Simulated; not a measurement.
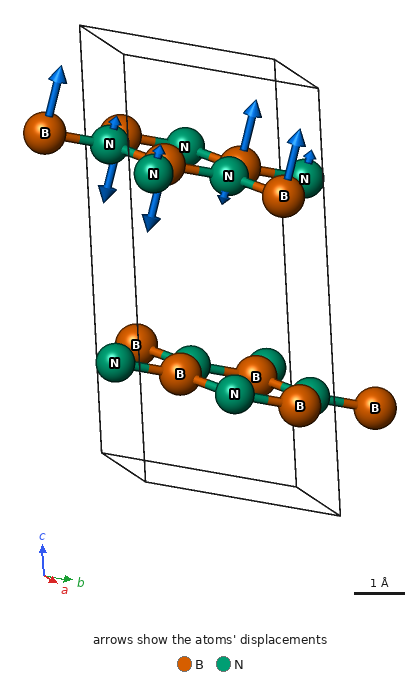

One vibrational mode of solid BN at the zone centre of a doubled cell. The blue arrows give the relative displacements of the atoms. Style: ball-and-stick. Shown: the cell of the calculation, slightly off an axis.

Computed with an electronic-structure code, DFT PBE, scalar-relativistic, plane waves, PAW. Settings: plane-wave cutoff 420 eV; k-point mesh 10 × 10 × 10; occupations gaussian; smearing width 0.05 eV; no spin polarisation.

Frequencies are those without the non-analytic (LO–TO) term.

Q: What mode is this, and where does it lie in the spectrum?

A: This is a doubly degenerate mode (one member of the set is drawn) at 77.8 meV, level 5 of 11, counted from below (the three translations aside). All motion is along [1 1 2] of the drawn cell; atoms of one kind move against one another, with no net shift of any sublattice; the B–N bond lengths don't change to first order, so for these it is a bending, tilting or sliding motion; the kinetic energy is shared as B 91 %, N 9 %. It changes sign from one half of the doubled cell to the other: it belongs to the zone boundary, q = (0, 1/2, 1/2) in the reciprocal vectors of the undoubled cell.

Limits of the set-up: without a dispersion correction the spacing of layers or molecules that only dispersion holds together is unreliable.

Cost: the PBE phonon run behind this needed 3 min of wall time on 2 threads of Arm Neoverse V1, with a peak memory of 1.2 GiB. Launch command: `dft run input.yaml --threads 2 --pin off --max-ram 5120MiB --backend cpu --events-out ev --progress --plain --runs-dir out`. The host was shared with other jobs. The program was a development build.
